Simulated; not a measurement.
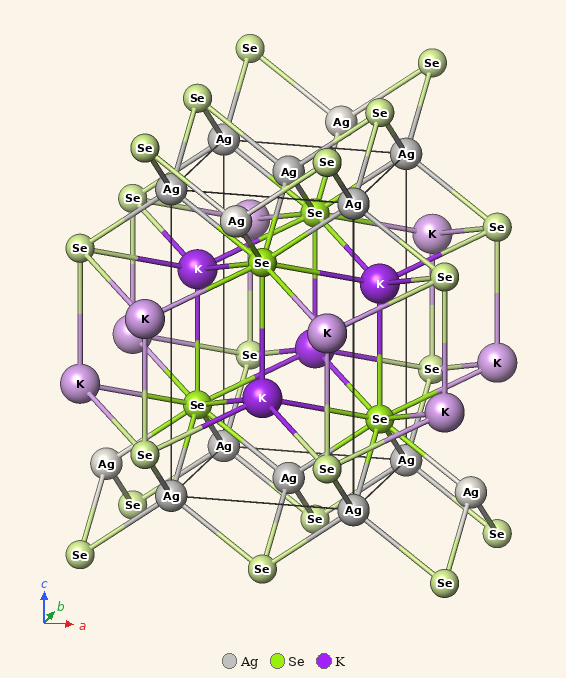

This ball-and-stick model is shown slightly off an axis. Atoms at the boundary of the simulation cell (the box) are drawn once for each face, edge or corner they touch. Bonds that leave the box are completed with the atoms at their other ends, in fainter colours.

```
CELL_PARAMETERS angstrom
4.58600 0.00000 0.00000
0.00000 4.58600 0.00000
0.00000 0.00000 7.70083
ATOMIC_POSITIONS crystal
Ag 0.00000 0.00000 0.00000
Ag 0.50000 0.50000 0.00000
Se 0.00000 0.50000 0.21580
Se 0.50000 0.00000 0.78420
K 0.00000 0.50000 0.65790
K 0.50000 0.00000 0.34210
```

The calculation used DFT, PAW plane waves, PBE, with a kinetic-energy cutoff of 420 eV, a 6×6×4 k-point grid, Fermi-Dirac smearing of 0.1 eV, no spin polarisation.

What charge does Bader's analysis assign to each element?

Answer. K +0.76 e; Ag +0.18 e; Se -0.94 e.

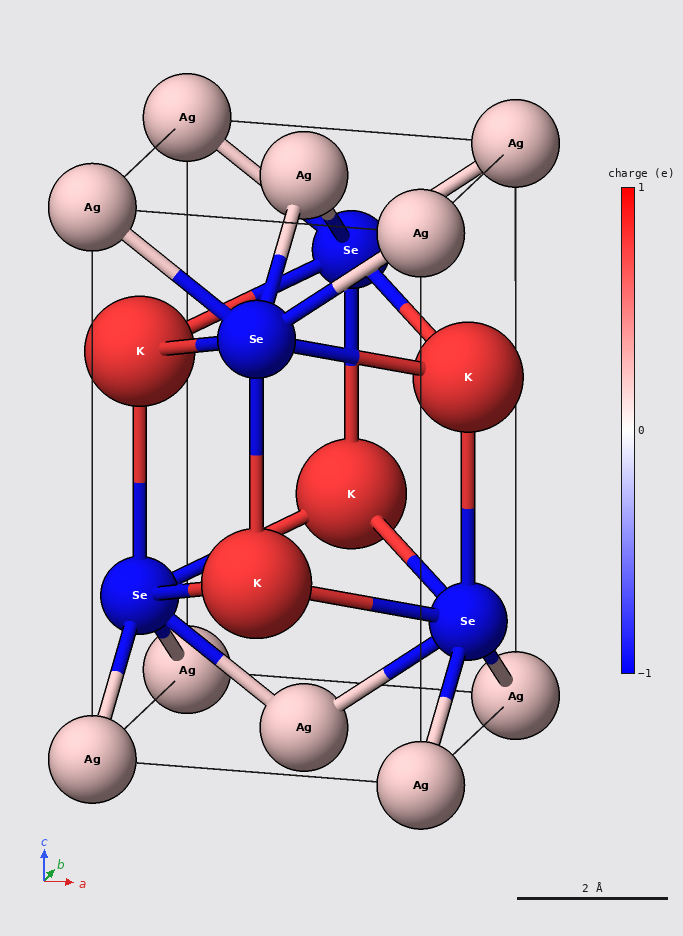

The atoms coloured by those charges.

Note that this is a structure as deposited in the Crystallography Open Database, scaled to 104.5 % of the listed volume, and that it hasn't been relaxed. It was run through an electronic-structure code as a DFT input.

Time and hardware: the run behind this (6 atoms in its input) took 48 s of wall time on one thread (processor not recorded). The program was a development build.
